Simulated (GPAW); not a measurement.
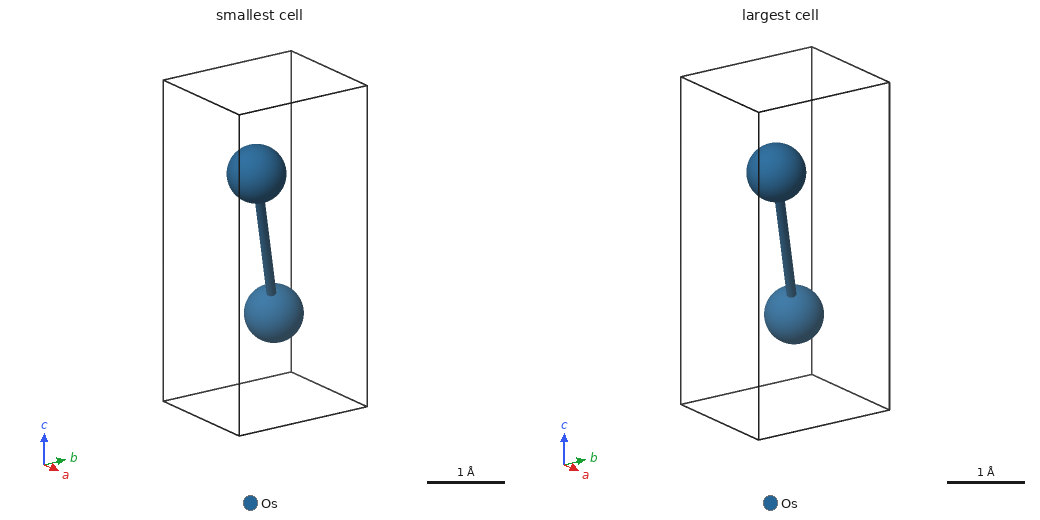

Os, hexagonal close-packed (Mg type), space group P6₃/mmc (No. 194), relaxed (cell and atoms, zero pressure) with six choices of dispersion term on top of PBE; the smallest and the largest of the relaxed conventional cells are drawn to one scale (sticks follow a distance rule). The start was a structure as deposited in the Crystallography Open Database.

Alike in all runs: GPAW 26.7.0; functional PBE; potentials GPAW PAW data sets (gpaw-data 1.2.1); cutoff 600 eV; k mesh 8 × 8 × 5 on the run's cell of 2 atoms; occupations fermi-dirac, width 0.05 eV; no spin polarisation; no spin-orbit coupling. All runs are metallic.

| level | volume (Å³/atom) | a (Å) | c (Å) |
| --- | --- | --- | --- |
| D3(BJ)-ATM | 13.98 | 2.734 | 4.320 |
| none | 14.18 | 2.747 | 4.340 |
| D3M(BJ) | ? | ? | ? |
| D3 | 13.89 | 2.727 | 4.315 |
| D3(BJ) | 13.92 | 2.729 | 4.315 |
| D3(op) | 13.97 | 2.733 | 4.318 |

Question: What does D3M(BJ) give?

Answer: Volume 13.27 Å³/atom; a 2.683 Å; c 4.254 Å. That is the smallest volume of all.

Question: Order the levels by the relaxed volume, smallest first.

Answer: D3M(BJ) (13.27 Å³/atom), D3 (13.89 Å³/atom), D3(BJ) (13.92 Å³/atom), D3(op) (13.97 Å³/atom), D3(BJ)-ATM (13.98 Å³/atom), none (14.18 Å³/atom). Rows within a few tenths of a per cent can't be told apart.

Caveat: later steps reuse the first step's grids; pairwise dispersion terms can overbind metals strongly; spin-orbit coupling is left out, which matters for Os, if less for volumes and forces than for levels.

Run times: 6 timed runs behind this (inputs of 2 atoms) took 12 to 25 s of wall time each (median 17 s), on one thread of AMD EPYC 9R45 (Zen 5). Of these: PBE+D3(BJ) cell relaxation, 16 s; PBE cell relaxation, 19 s; PBE+D3 cell relaxation, 20 s. This isn't a like-for-like benchmark. The hosts were shared with other jobs.
